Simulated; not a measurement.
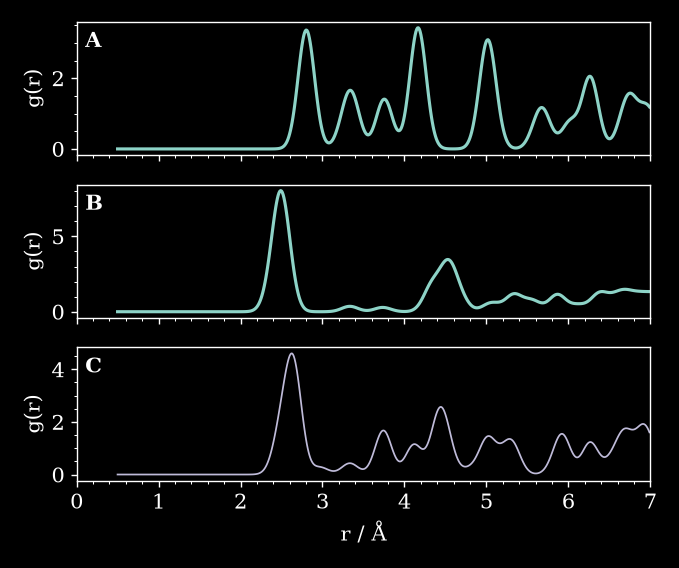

Element-resolved g(r), computed from the atomic positions of Al3Ni5, each distance broadened by a Gaussian of σ = 0.10 Å. It is based on the geometry relaxed with the program, DFT PBE, scalar-relativistic, plane waves, PAW.

```xyz
16
Lattice="6.6713 0.0000 0.0000 0.0000 7.4739 0.0000 0.0000 0.0000 3.7648" Properties=species:S:1:pos:R:3 pbc="T T T"
Al    3.3356    0.0000    0.0000
Al    3.3356    5.3822    1.8824
Al    3.3356    2.0918    1.8824
Ni    0.0000    0.0000    0.0000
Ni    1.6678    1.8685    0.0000
Ni    1.6678    5.6054    0.0000
Ni    1.8480    0.0000    1.8824
Ni    4.8232    0.0000    1.8824
Al    0.0000    3.7370    0.0000
Al    0.0000    1.6452    1.8824
Al    0.0000    5.8287    1.8824
Ni    3.3356    3.7370    0.0000
Ni    5.0035    5.6054    0.0000
Ni    5.0035    1.8685    0.0000
Ni    5.1837    3.7370    1.8824
Ni    1.4876    3.7370    1.8824
```

Q: Which pair of elements belongs to which panel?

A: panel A is Al–Al (first distance 2.81 Å); panel B is Al–Ni (first distance 2.40 Å); panel C is Ni–Ni (first distance 2.50 Å).

Q: Give the first two coordination shells of each pair (distances closer than 0.12 Å counted as one shell; neighbours averaged over all atoms of the first element).

A:
| pair | first shell (Å) | neighbours in it | second shell (Å) | neighbours in the second |
| --- | --- | --- | --- | --- |
| Al–Al | 2.81 | 2.67 Al per Al | 3.29–3.37 | 2 |
| Al–Ni | 2.40–2.57 | 9.33 Ni per Al | 3.34 | 0.67 |
| Ni–Ni | 2.50 | 1.6 Ni per Ni | 2.64–2.66 | 4.8 |

Timing: the PBE cell relaxation behind this (8 atoms in its input) took 58 s of wall time on 4 threads (processor not recorded). The command was `dft run input.yaml --threads 4 --pin off --max-ram 8192MiB --backend cpu --events-out ev --progress --plain --runs-dir out`. The program was a development build.
